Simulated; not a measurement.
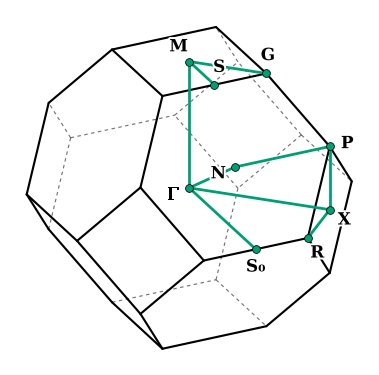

The figure shows the first Brillouin zone with its special points and a band path. Crystal: Tl9SbTe6, coordinates from a relaxation with DFT, r2SCAN+rVV10, plane waves, PAW. Symmetry computed with spglib at a tolerance of 0.002 Å; standard conventional cell.

Labels and path follow the convention of Hinuma et al. (2017), as computed by seekpath.

Name the Bravais lattice of the crystal.

Answer. A body-centred tetragonal lattice (tI; extended symbol tI2). The zone is a truncated octahedron in its combinatorial type: 14 faces (6 with 4 edges, 8 with 6 edges), 36 edges, 24 vertices.

In which order does the conventional band path visit the special points?

Answer. Γ–X–P–N–Γ–M–S | S₀–Γ | X–R | G–M

The r2SCAN+rVV10 relaxation behind this (16 atoms in its input) took 4.3 min of wall time on one NVIDIA H100 GPU, with 2 threads of AMD EPYC 7R13 (Zen 3). The host was shared, and the program was a development build.
